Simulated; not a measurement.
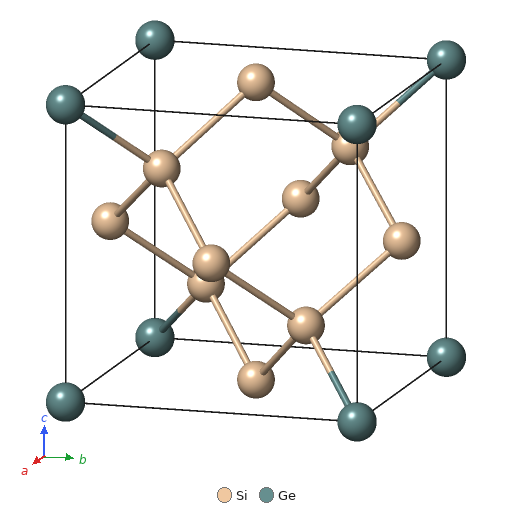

System: Si₇Ge, space group P-43m (No. 215). The picture shows the cell.

The given structure:
```yaml
crystal:
  lattice:
    - [5.45918, 0.00000, 0.00000]
    - [0.00000, 5.45918, 0.00000]
    - [0.00000, 0.00000, 5.45918]
  atoms:
    - { symbol: Si, position: [0.25260, 0.25260, 0.25260] }
    - { symbol: Si, position: [0.00000, 0.50000, 0.50000] }
    - { symbol: Si, position: [0.50000, 0.50000, 0.00000] }
    - { symbol: Si, position: [0.50000, 0.00000, 0.50000] }
    - { symbol: Si, position: [0.74740, 0.25260, 0.74740] }
    - { symbol: Si, position: [0.74740, 0.74740, 0.25260] }
    - { symbol: Si, position: [0.25260, 0.74740, 0.74740] }
    - { symbol: Ge, position: [0.00000, 0.00000, 0.00000] }
```

How it was computed, with an electronic-structure code: harmonic phonon frequencies at the irreducible points of a q mesh with atoms at rest in the given cell, q in fractions of the reciprocal cell vectors, no long-range term at q = 0, imaginary frequencies are negative, the first points where there are many; plane waves with PAW datasets. Level: PBEsol, no spin polarisation.

- wave cutoff: 420 eV
- k mesh: 8×8×8
- occupations: fixed
- pressure: 0 GPa
- phonon method: linear response
- q mesh: 2×2×2

What does the calculation give for the phonon frequencies at several wave vectors (in fractions of the reciprocal vectors of the given cell)?

No frequency is imaginary, so the structure is stable to these displacements at the wave vectors computed. The highest mode among the wave vectors computed lies at 497.5 cm⁻¹, at (0 0 0) (at the zone centre itself the field of polar modes is left out).

| at | frequency (cm⁻¹) |
| --- | --- |
| (0 0 0) | 0.0 |
| (0 0 0) | 0.0 |
| (0 0 0) | 0.0 |
| (0 0 0) | 111.4 |
| (0 0 0) | 111.4 |
| (0 0 0) | 111.4 |
| (0 0 0) | 137.7 |
| (0 0 0) | 137.7 |
| (0 0 0) | 137.7 |
| (0 0 0) | 336.2 |
| (0 0 0) | 336.2 |
| (0 0 0) | 336.2 |
| (0 0 0) | 398.4 |
| (0 0 0) | 403.6 |
| (0 0 0) | 403.6 |
| (0 0 0) | 432.7 |
| (0 0 0) | 432.7 |
| (0 0 0) | 432.7 |
| (0 0 0) | 452.3 |
| (0 0 0) | 452.3 |
| (0 0 0) | 452.3 |
| (0 0 0) | 497.5 |
| (0 0 0) | 497.5 |
| (0 0 0) | 497.5 |
| (0 0 −0.5) | 99.1 |
| (0 0 −0.5) | 99.1 |
| (0 0 −0.5) | 121.1 |
| (0 0 −0.5) | 121.1 |
| (0 0 −0.5) | 145.7 |
| (0 0 −0.5) | 182.2 |
| (0 0 −0.5) | 182.2 |
| (0 0 −0.5) | 194.0 |
| (0 0 −0.5) | 219.9 |
| (0 0 −0.5) | 235.0 |
| (0 0 −0.5) | 301.7 |
| (0 0 −0.5) | 301.7 |
| (0 0 −0.5) | 342.7 |
| (0 0 −0.5) | 348.6 |
| (0 0 −0.5) | 401.1 |
| (0 0 −0.5) | 417.5 |
| (0 0 −0.5) | 417.5 |
| (0 0 −0.5) | 457.7 |
| (0 0 −0.5) | 461.4 |
| (0 0 −0.5) | 461.4 |
| (0 0 −0.5) | 468.4 |
| (0 0 −0.5) | 468.4 |
| (0 0 −0.5) | 477.0 |
| (0 0 −0.5) | 483.7 |
| (0 −0.5 −0.5) | 106.9 |
| (0 −0.5 −0.5) | 106.9 |
| (0 −0.5 −0.5) | 130.6 |
| (0 −0.5 −0.5) | 131.6 |
| (0 −0.5 −0.5) | 139.0 |
| (0 −0.5 −0.5) | 181.4 |
| (0 −0.5 −0.5) | 181.4 |
| (0 −0.5 −0.5) | 187.1 |
| (0 −0.5 −0.5) | 250.7 |
| (0 −0.5 −0.5) | 250.7 |
| (0 −0.5 −0.5) | 263.8 |
| (0 −0.5 −0.5) | 274.1 |
(the first 60 of 96 rows)

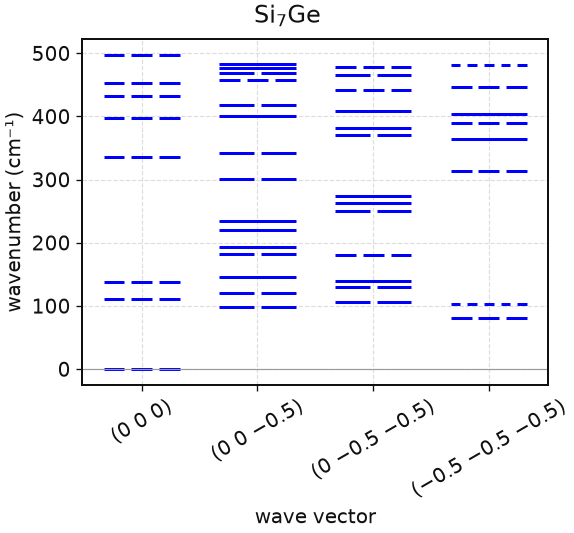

Imaginary frequencies are drawn as negative.

Keep in mind: a crossing between the sampled k points may be missed; response not fully shown to be converged on the k mesh; phonon interpolation lacks quadrupole term.

Run time: the PBEsol phonon run behind this took 5 min on 4 threads of Intel Xeon 6975P-C (Granite Rapids), with a peak memory of 5 GiB. The command was `dft run input.yaml --threads 4 --pin off --max-ram 12288MiB --backend cpu --events-out ev --progress --plain --runs-dir out`. The host was shared with other jobs. The program was a development build.
